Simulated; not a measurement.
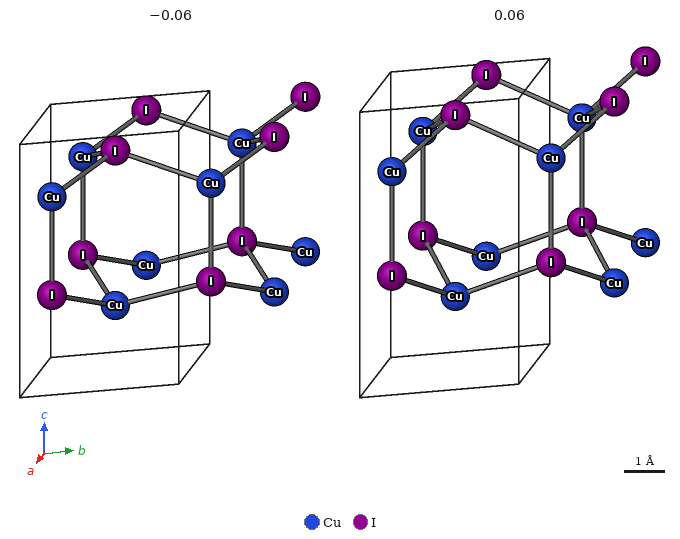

A crystal of CuI (set up in P6_3mc), under strain along c alone (the other axes held, atoms relaxed), with energies (extrapolated to zero smearing) counted from the relaxed crystal, which is the row at zero. The picture shows the first and the last member. Style: ball-and-stick. Shown: the cell of the calculation, repeated 2 × 2 × 1 with one cell outlined, slightly off an axis.

Computed with an electronic-structure code: DFT PBE, scalar-relativistic, plane waves, PAW. Set-up: plane-wave cutoff 420 eV; k-point mesh 9 × 9 × 4; occupations gaussian; smearing width 0.02 eV; no spin polarisation; atoms relaxed in a fixed cell; force threshold 0.008 eV/Å.

```
strain  energy (meV/atom)  a (Å)  c (Å)  band gap (eV)
 −0.06              24.78  4.288  6.634           1.36
 −0.04                  ?      ?      ?              ?
 −0.02               2.57  4.288  6.916           1.21
   0.0               0.00  4.288  7.057           1.14
  0.02               2.50  4.288  7.198           1.06
  0.04               9.60  4.288  7.339           0.99
  0.06              20.77  4.288  7.481           0.91
```

Estimate the missing row from the others, and compare with the calculation.

A parabola through three neighbouring rows (−0.06, −0.02, 0.0) gives, with Lagrange weights, (0.3333)(24.78) + (1.0000)(2.57) + (−0.3333)(0.00) = 10.83 meV/atom. The calculation gives 10.67 meV/atom (a = 4.288 Å, c = 6.775 Å). The estimate is 0.16 meV/atom too high. For the gap a parabola through the rows −0.06, −0.02, 0.0 gives 1.28 eV, and the calculation 1.29 eV (semilocal gaps, lower than measured ones as a rule). From the first member to the last: Cu–I 2.573 → 2.730 Å, Cu–I 2.585 → 2.674 Å.

The whole series:

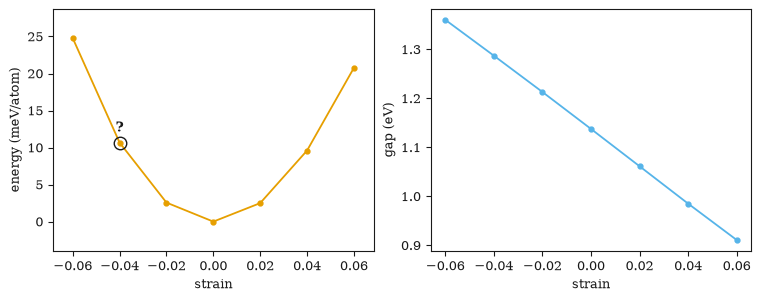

Wall-clock times with 4 atoms in the input, where recorded: PBE single point, 14 s; PBE relaxation (6 runs), 37 to 73 s each. They ran on one thread of Intel Xeon Platinum 8488C (Sapphire Rapids). Launch command: `dft run input.yaml --threads 1 --pin off --max-ram 2560MiB --backend cpu --events-out ev --progress --plain --runs-dir out`. This isn't a like-for-like benchmark. The hosts were shared with other jobs. The program was a development build.
